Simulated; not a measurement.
**SnO$_{2}$: one change and its effect**

System: SnO$_{2}$ (6 atoms in the cell).
Method of the first run: DFT PBE, scalar-relativistic, plane waves, PAW, no spin polarisation.

The structure derives from an entry of the Crystallography Open Database. Text and figures count atoms from 1; the logs count them from 0 in places.

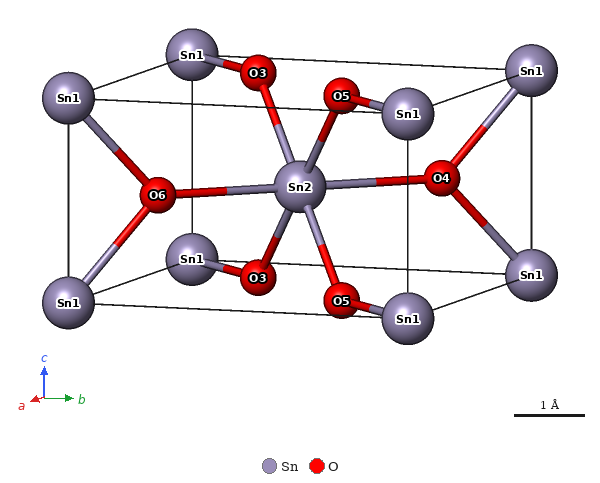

The structure as given in the input (ball-and-stick view of the cell of the calculation, seen slightly off an axis; atoms are numbered from 1 in the order of the input). An atom can appear more than once, as a periodic image. Near neighbours in the periodic cell (some may lie outside the picture): Sn has 6 O at 2.06 to 2.26 Å; O has 3 Sn at 2.06 to 2.26 Å.

**Input, the first run**
```yaml
crystal:
  lattice:
    - [5.2139213958, 0.0, 0.0]
    - [0.0, 5.2139213958, 0.0]
    - [0.0, 0.0, 2.9789516654]
  atoms:
    - { symbol: Sn, position: [0.0, 0.0, 0.0] }
    - { symbol: Sn, position: [0.5, 0.5, 0.5] }
    - { symbol: O, position: [0.3066050863, 0.3066050863, 0.0] }
    - { symbol: O, position: [0.1933949137, 0.8066050863, 0.5] }
    - { symbol: O, position: [0.6933949137, 0.6933949137, 0.0] }
    - { symbol: O, position: [0.8066050863, 0.1933949137, 0.5] }
basis:
  ecutwfc: 420
kpoints:
  mp_grid: { grid: [6, 6, 8] }
hamiltonian:
  xc: pbe
scf:
  occupations: { method: gaussian, width: 0.05 }
output:
  forces: true
  stress: true
  eigenvalues: true
```

Command:
```bash
dft run input.yaml --threads 2 --pin off --max-ram 5120MiB --backend cpu --events-out ev --progress --plain --runs-dir out
```

Hardware: 2 threads of AMD EPYC (Zen 3), 189 GiB of memory available, shared host.

**Output, shortened to warnings, some set-up lines, iterations and results (the first run)**
```
Basis set: ecut = 420 eV, 1545 PW (Γ), exchange–correlation on 72×72×40 points (8 copies of the dense FFT grid, shifted against one another)
Symmetry: 16 space group operations
k-points: 50 of 288
Initial density: superposition of atomic densities (neutral atoms: chi_scale 0, normalization atom), corrected by the library's trained network
[...]
SCF iter   1: F=—  HF=-14317.145094 eV  |F-HF|=—  |Δ(HF+E_count)|=         —  Δρ=2.18e-3  dr2=1.22e-3  ethr=1.77e-3  ⟨swp⟩=6.0  Hψ=6968  notcnv=0  defer=6
SCF iter   2: F=—  HF=-14317.146630 eV  |F-HF|=—  |Δ(HF+E_count)|=   1.54e-3  Δρ=1.01e-3  dr2=2.43e-4  ethr=2.35e-6  ⟨swp⟩=2.2  Hψ=3260  notcnv=0  defer=13
SCF iter   3: F=—  HF=-14317.146899 eV  |F-HF|=—  |Δ(HF+E_count)|=   2.69e-4  Δρ=3.83e-4  dr2=4.91e-5  ethr=4.67e-7  ⟨swp⟩=2.2  Hψ=2238  notcnv=0
SCF iter   4: F=—  HF=-14317.146755 eV  |F-HF|=—  |Δ(HF+E_count)|=   1.44e-4  Δρ=5.38e-5  dr2=1.45e-6  ethr=9.44e-8  ⟨swp⟩=2.0  Hψ=2055  notcnv=0
SCF iter   5: F=—  HF=-14317.146757 eV  |F-HF|=—  |Δ(HF+E_count)|=   2.23e-6  Δρ=1.58e-5  dr2=1.26e-7  ethr=2.80e-9  ⟨swp⟩=2.0  Hψ=2740  notcnv=0
SCF iter   6: F=-14317.146758 eV  HF=-14317.146758 eV  |F-HF|=1.11e-8  |Δ(HF+E_count)|=   1.71e-7  Δρ=4.45e-6  dr2=1.47e-8  ethr=1.92e-10  ⟨swp⟩=8.1  Hψ=6173  notcnv=0
SCF 1 converged in 6 iterations: F = -14317.146758 eV  dr2 = 1.47e-8
SCF converged after 6 iterations
Free energy (F): -14317.146758 eV
Harris-Foulkes:  -14317.146758 eV  (|F-HF|=1.11e-8)
Internal energy: -14317.146758 eV  (E = F + TS)
E sigma→0 (E₀):  -14317.146758 eV
Fermi energy:    7.940169 eV
--- Per-component energies (eV) ---
  E_band       = -212.532058
  E_kinetic    = 1073.620129
  E_local      = -3254.926018  (includes V_loc(G=0)·N_el)
  E_nonlocal   = 133.075014
  E_hartree    = 1640.974162
  E_xc         = -1052.820222
  E_vxc        = -560.816873  (∫ρ·V_xc dr)
  E_paw        = -8925.664112  (= ΣΔE_a)
  E_vpaw       = -885.439966  (= ΣTr[D̂ρ^β])
  E_aug_tail   = 0.009614  (compensation charges beyond the density's cutoff)
  E_ewald      = -3931.415325
  E_smearing   = -0.000000  (= −TS)
  E_closure    = -0.000000  (closes the sum)
  Σ components = -14317.146758   (vs F -14317.146758, Δ=0.00e0)
--- Forces (eV/Å), atoms counted from 1 ---
  atom   1  Sn     0.00000000    -0.00000000     0.00000000
  atom   2  Sn    -0.00000000     0.00000000     0.00000000
  atom   3  O      0.27649691     0.27649691     0.00000000
  atom   4  O     -0.27649691     0.27649691     0.00000000
  atom   5  O     -0.27649691    -0.27649691     0.00000000
  atom   6  O      0.27649691    -0.27649691     0.00000000
  max |Σ_I F_I| component: 5.55e-17 eV/Å
--- Stress (GPa, compression-positive) ---
      -12.501988       0.000000       0.000000
        0.000000     -12.501988       0.000000
        0.000000       0.000000      16.204138
  P = ⅓ Tr σ = -2.9333 GPa (-29.333 kbar)
```

For the second run the input was changed thus:
```diff
+  mixing: { algorithm: broyden, beta: 1.0, ndim: 1, preconditioner: none }
+  max_iter: 50
```

What does this change do to the results?

Both reach the same energy, so the change doesn't alter the result. The SCF takes 7 iterations against 6.

**Output, shortened to warnings, some set-up lines, iterations and results (the second run)**
```
Basis set: ecut = 420 eV, 1545 PW (Γ), exchange–correlation on 72×72×40 points (8 copies of the dense FFT grid, shifted against one another)
Symmetry: 16 space group operations
k-points: 50 of 288
Initial density: superposition of atomic densities (neutral atoms: chi_scale 0, normalization atom), corrected by the library's trained network
[...]
SCF iter   1: F=—  HF=-14317.144895 eV  |F-HF|=—  |Δ(HF+E_count)|=         —  Δρ=2.18e-3  dr2=1.22e-3  ethr=1.77e-3  ⟨swp⟩=6.0  Hψ=6969  notcnv=0  defer=6
SCF iter   2: F=—  HF=-14317.147376 eV  |F-HF|=—  |Δ(HF+E_count)|=   2.48e-3  Δρ=1.76e-3  dr2=2.12e-3  ethr=2.35e-6  ⟨swp⟩=2.0  Hψ=3316  notcnv=0  defer=19  κ⁻¹=1.0e0(r=1)
SCF iter   3: F=—  HF=-14317.146817 eV  |F-HF|=—  |Δ(HF+E_count)|=   5.59e-4  Δρ=5.98e-4  dr2=2.10e-4  ethr=2.35e-6  ⟨swp⟩=3.0  Hψ=3233  notcnv=0  defer=19  κ⁻¹=1.0e0(r=1)
SCF iter   4: F=—  HF=-14317.146756 eV  |F-HF|=—  |Δ(HF+E_count)|=   6.02e-5  Δρ=4.36e-5  dr2=7.26e-7  ethr=4.04e-7  ⟨swp⟩=2.0  Hψ=2170  notcnv=0  defer=3  κ⁻¹=1.0e0(r=1)
SCF iter   5: F=—  HF=-14317.146758 eV  |F-HF|=—  |Δ(HF+E_count)|=   1.41e-6  Δρ=2.09e-5  dr2=3.62e-7  ethr=1.92e-10  ⟨swp⟩=9.2  Hψ=7978  notcnv=0  κ⁻¹=1.0e0(r=1)
SCF iter   6: F=—  HF=-14317.146758 eV  |F-HF|=—  |Δ(HF+E_count)|=  8.13e-10  Δρ=3.17e-5  dr2=6.55e-7  ethr=6.97e-10  ⟨swp⟩=2.8  Hψ=2913  notcnv=0  κ⁻¹=1.0e0(r=1)
SCF iter   7: F=-14317.146758 eV  HF=-14317.146758 eV  |F-HF|=5.29e-8  |Δ(HF+E_count)|=   1.66e-7  Δρ=1.03e-5  dr2=5.38e-8  ethr=1.92e-10  ⟨swp⟩=4.8  Hψ=6821  notcnv=0
SCF 1 converged in 7 iterations: F = -14317.146758 eV  dr2 = 5.38e-8
SCF converged after 7 iterations
Stability not checked: this state was not tested for a lower state beside it, because the mixer in use, unlike msr1, does not test its closes by its own steps (another_mixer; see scf.mixing.algorithm and scf.lower_state_search)
Free energy (F): -14317.146758 eV
Harris-Foulkes:  -14317.146758 eV  (|F-HF|=5.29e-8)
Internal energy: -14317.146758 eV  (E = F + TS)
E sigma→0 (E₀):  -14317.146758 eV
Fermi energy:    7.940103 eV
--- Per-component energies (eV) ---
  E_band       = -212.539363
  E_kinetic    = 1073.620373
  E_local      = -3254.932882  (includes V_loc(G=0)·N_el)
  E_nonlocal   = 133.077261
  E_hartree    = 1640.980105
  E_xc         = -1052.819944
  E_vxc        = -560.816494  (∫ρ·V_xc dr)
  E_paw        = -8925.665960  (= ΣΔE_a)
  E_vpaw       = -885.442006  (= ΣTr[D̂ρ^β])
  E_aug_tail   = 0.009614  (compensation charges beyond the density's cutoff)
  E_ewald      = -3931.415325
  E_smearing   = -0.000000  (= −TS)
  E_closure    = -0.000000  (closes the sum)
  Σ components = -14317.146758   (vs F -14317.146758, Δ=0.00e0)
--- Forces (eV/Å), atoms counted from 1 ---
  atom   1  Sn     0.00000000    -0.00000000     0.00000000
  atom   2  Sn     0.00000000     0.00000000     0.00000000
  atom   3  O      0.27649928     0.27649928     0.00000000
  atom   4  O     -0.27649928     0.27649928     0.00000000
  atom   5  O     -0.27649928    -0.27649928     0.00000000
  atom   6  O      0.27649928    -0.27649928     0.00000000
  max |Σ_I F_I| component: 5.55e-17 eV/Å
--- Stress (GPa, compression-positive) ---
      -12.502346       0.000000       0.000000
        0.000000     -12.502346       0.000000
        0.000000       0.000000      16.203761
  P = ⅓ Tr σ = -2.9336 GPa (-29.336 kbar)
```

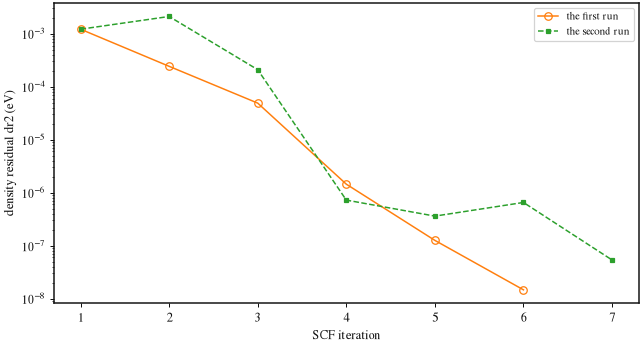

Convergence of the two runs: density residual dr2 against the SCF iteration. The first run takes 6 iterations in all, and the second run takes 7.

**The two runs side by side**

| quantity | the first run | the second run |
| --- | --- | --- |
| outcome | converged | converged |
| free energy per atom (eV) | −2386.1911 | −2386.1911 |
| gap on the mesh (eV) | 0.70 | 0.70 |
| pressure (GPa) | −2.93 | −2.93 |
| largest force (eV/Å) | 0.391 | 0.391 |
| SCF iterations | 6 | 7 |
| irreducible k-points | 50 | 50 |
| plane waves at Γ | 1545 | 1545 |
| wall time (shared host) | 6.6 s | 8.5 s |

For the second run: A setting was made wrong on purpose: mixing far too strong (`scf.mixing`). It hardly changed the energy here: the run converged to that of the sound run within 1 meV per atom.
